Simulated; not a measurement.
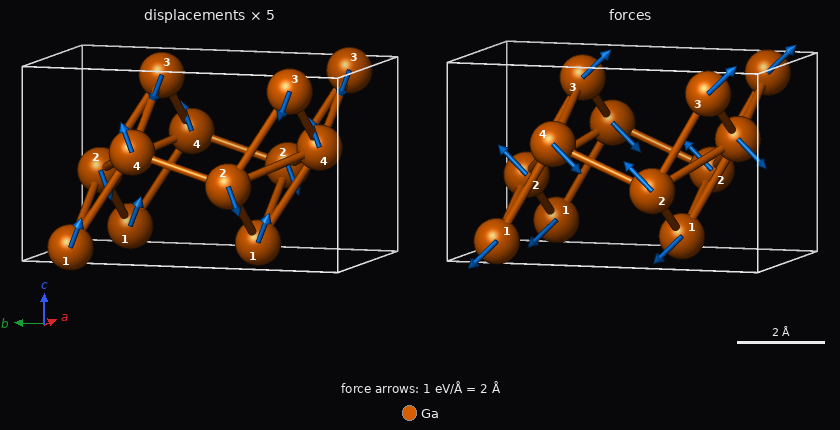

Left: a symmetric starting cell of Ga, with blue arrows for the displacements applied to it (without the part that the change of the cell carries along). Right: the displaced structure with the computed forces. Besides, the cell is strained by +2.1 % along c, −0.2 % along a, −1.5 % along b (volume +0.3 %). Style: ball-and-stick. Shown: the conventional cell (2 times the calculation's cell), from a free direction. Lengths and directions refer to the drawn axes.

Computed with an electronic-structure code, DFT PBEsol, scalar-relativistic, plane waves, PAW. Set-up: plane-wave cutoff 420 eV; k-point mesh 12 × 12 × 10; occupations gaussian; smearing width 0.1 eV; no spin polarisation.

How do the forces relate to the distortion?

Answer. Atoms are displaced by 0.15 Å relative to the cell: Ga1 0.15 Å roughly along [0 −1 3]. No relaxation follows. The starting cell wasn't computed here and needn't be at equilibrium, so pressure and forces aren't due to the change alone. The pressure is −0.8 GPa (not all of it need come from the change, since the unchanged cell can be under pressure at this level too). The principal stresses (compression positive) are 1.6 GPa along a, −1.4 GPa along c, −2.6 GPa along b. The largest forces, 0.49 eV/Å, act on Ga1, Ga2, Ga3 and Ga4; on Ga3 it points along [0 −2 3]. The forces mostly point back along the displacements (cosine −0.91). Some distances before and after: Ga–Ga 2.437 → 2.609 Å, Ga–Ga 2.736 → 2.597 Å, Ga–Ga 2.706 → 2.677 Å, Ga–Ga 2.795 → 2.815 Å. The space group stays Cmce (No. 64).

Cost: the PBEsol single point behind this (4 atoms in its input) needed 74 s of wall time on one thread (processor not recorded). Launch command: `dft run input.yaml --threads 1 --pin off --max-ram 1331MiB --backend cpu --events-out ev --progress --plain --runs-dir out`. The program was a development build.
